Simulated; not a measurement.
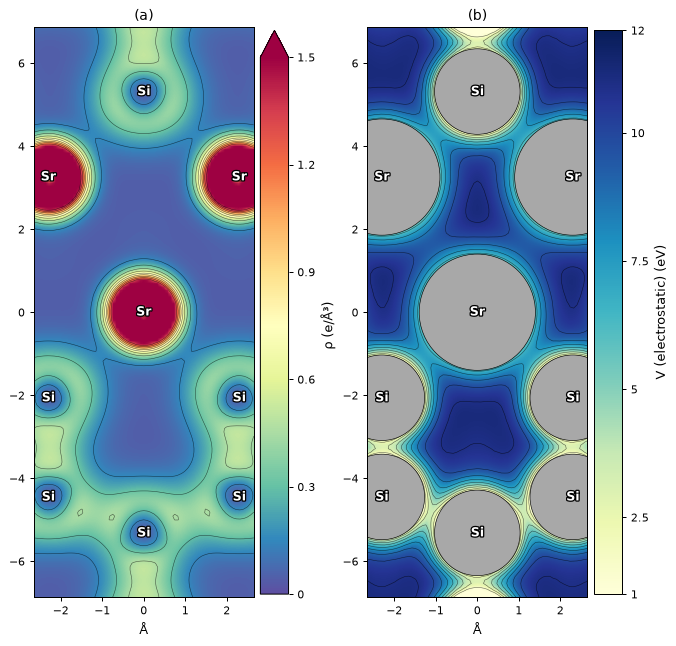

*SrSi$_{2}$. (a) valence electron density; (b) electrostatic potential (local pseudopotential plus Hartree) felt by an electron on the (100) plane of the conventional cell. Grey discs cover the atomic cores in the potential map.*

Space group I4₁/amd; changed on purpose from its base cell (shift of Si3 along [0 0 1], its symmetry partners moved alike: -0.100 A in the relaxed cell; c/a of the conventional cell at fixed volume 2.8307); not relaxed (largest force 0.9 eV/Å).

All numbers below come from an electronic-structure code, DFT PBE, scalar-relativistic, plane waves, PAW.

Input

```
crystal:
  lattice:
    - [-2.2999623786, 2.2999623786, 6.5105035052]
    - [2.2999623786, -2.2999623786, 6.5105035052]
    - [2.2999623786, 2.2999623786, -6.5105035052]
  atoms:
    - { symbol: Sr, position: [0.0, 0.0, 0.0] }
    - { symbol: Sr, position: [0.75, 0.25, 0.5] }
    - { symbol: Si, position: [0.4082184203, 0.4082184203, 0.0] }
    - { symbol: Si, position: [0.1582184203, 0.6582184203, 0.5] }
    - { symbol: Si, position: [0.3417815797, 0.8417815797, 0.5] }
    - { symbol: Si, position: [0.5917815797, 0.5917815797, 0.0] }
basis:
  ecutwfc: 420
kpoints:
  mp_grid: { grid: [12, 12, 12] }
hamiltonian:
  xc: pbe
scf:
  occupations: { method: gaussian, width: 0.15 }
output:
  forces: true
  stress: true
  eigenvalues: true
  write_density: true
  write_potential: true
  elf: true
  volumetric_format: npy
```

Launched as:

```sh
dft run input.yaml --threads 4 --pin off --max-ram 8192MiB --backend cpu --events-out ev --progress --plain --runs-dir out
```

Below, planes, directions and counts refer to the conventional cell (a = 4.60 Å, b = 4.60 Å, c = 13.02 Å, α = 90.00°, β = 90.00°, γ = 90.00°).

### Describe what can be read from this map.

- Atoms in the plane: Sr and Si.
- Si–Si (2.39 Å): ρ at the midpoint is about 0.5 e/Å³.
- Sr–Si (3.09 Å): the density is about 0.16 e/Å³ at the midpoint.
- Si–Si (2.46 Å): ρ is about 0.42 e/Å³ halfway.
- Between the atoms the lowest density in this plane is 0.04 e/Å³.
- Outside the cores the potential energy rises away from the atoms and is highest about 2.0 Å from the nearest atoms; its zero is arbitrary.

Run time: the PBE single point behind this (6 atoms in its input) took 23 s of wall time on 4 threads of Arm Neoverse N1, with a peak memory of 0.75 GiB. The host was shared, so the time is rough. The program was a development build.
